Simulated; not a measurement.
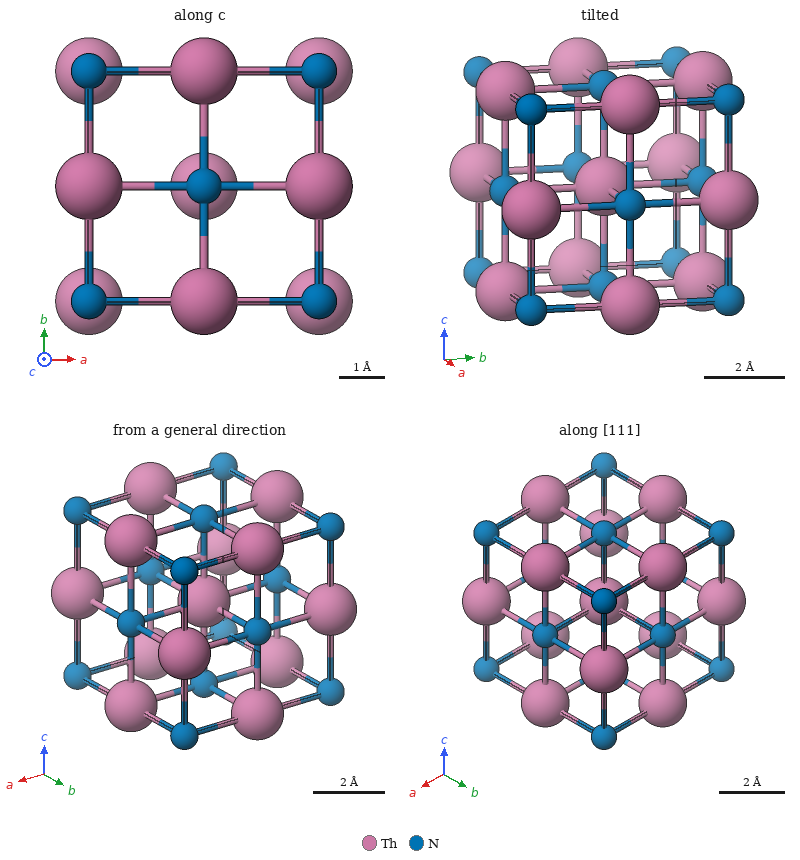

The figure gives a ball-and-stick picture of the atoms, viewed along the c axis, slightly off an axis, from a general direction and along [111]. The parallelepiped is the conventional unit cell.

Contacts drawn as bonds: N–Th up to 3.24 Å (cut-off distances).

> Find the formula by counting the atoms in the cell.

ThN. The cell holds 4 Th, 4 N, counting shared atoms by their share.

> State the lattice type.

Face-centred cubic.

> Space group?

Fm-3m (No. 225), with Th on 4b and N on 4a.

> Give the prototype.

Rock salt (NaCl type).

> How do the bonded atoms link up through the crystal?

The bonds build a three-dimensional framework.

Origin of the cell: a structure as deposited in the Crystallography Open Database. Earlier steps of the study may have refined or changed the cell and positions. It was the input of a calculation with the program.

The run behind this (2 atoms in its input) took 21 s on one thread (processor not recorded). The program was a development build.
